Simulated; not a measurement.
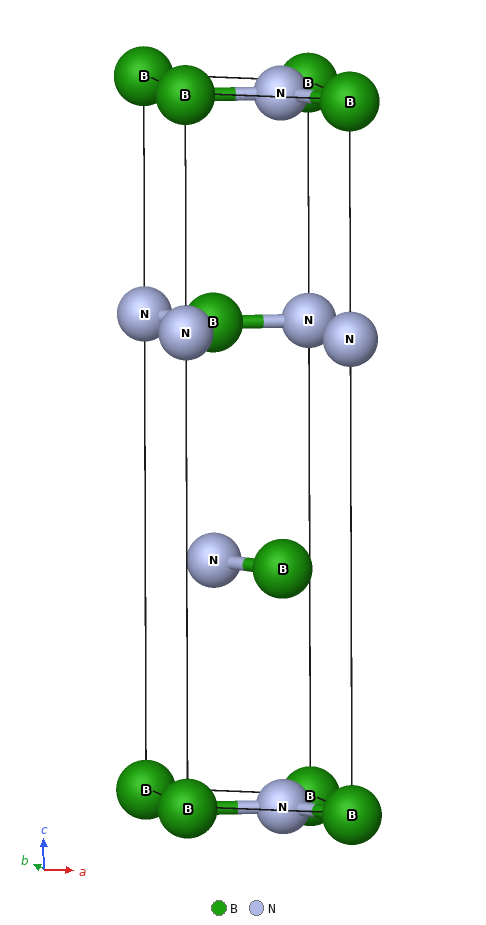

The figure gives a ball-and-stick picture of the atoms, viewed slightly off an axis. Thin lines show the drawn cell (a repeat of the simulation cell), with boundary atoms drawn in all their periodic places.

Contacts drawn as bonds: B–N up to 1.80 Å (cut-off distances).

**Determine the stoichiometry.**

BN. The cell holds 3 B, 3 N, counting shared atoms by their share.

**Describe the environment of the B atoms.**

Three N in a trigonal planar arrangement.

**What kind of network do the bonds form?**

The contacts within bonding distance build BN layers parallel to (001).

It goes back to a structure listed in the Materials Project. The final geometry of a relaxation with DFT PBEsol, scalar-relativistic, plane waves, PAW is shown.
